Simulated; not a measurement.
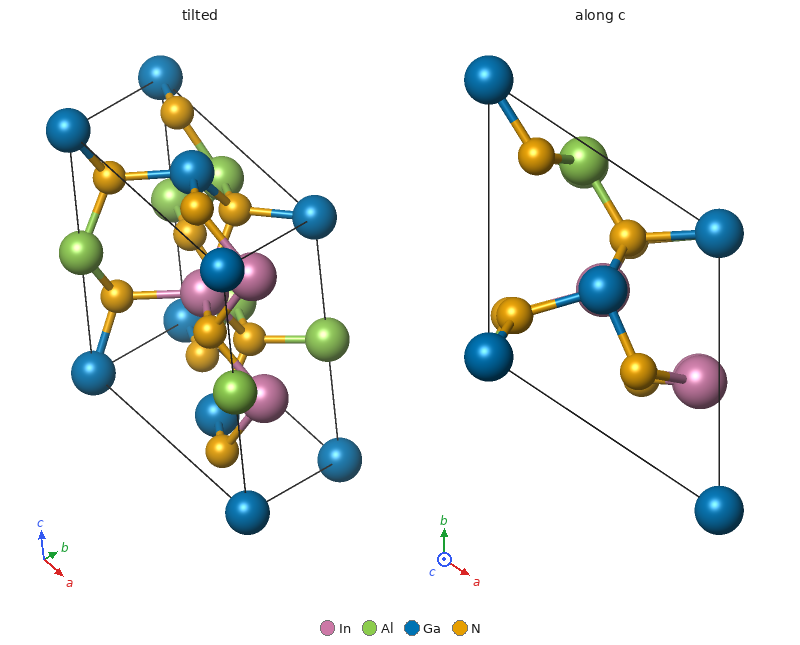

This ball-and-stick model is shown slightly off an axis and along the c axis. The lines enclose the unit cell; boundary atoms appear with their images.

Al$_{3}$In$_{3}$Ga$_{2}$N$_{8}$, a = 6.26 Å, b = 6.26 Å, c = 6.56 Å, α = 105.12°, β = 105.26°, γ = 116.58°.

All computed values are from DFT PBEsol, scalar-relativistic, plane waves, PAW. Settings: a cutoff energy of 420 eV, k-mesh 8×8×8, Gaussian smearing of 0.1 eV, no spin polarisation.

**Does it come out as a metal, or with a gap?**

A semiconductor at this level, with a gap of 1.34 eV on the k-mesh (the true edges may lie between mesh points, so the gap can be somewhat smaller).

Origin of the cell: a structure listed in the Materials Project, with elements exchanged, so it need not be a known form of the compound. It is drawn as it came out of a relaxation with DFT PBEsol, scalar-relativistic, plane waves, PAW.

Cost: the PBEsol cell relaxation behind this (16 atoms in its input) took 6.6 min of wall time on 2 threads of AMD EPYC 9R45 (Zen 5), with a peak memory of 2.6 GiB. The host was shared, so the time is rough. The program was a development build.
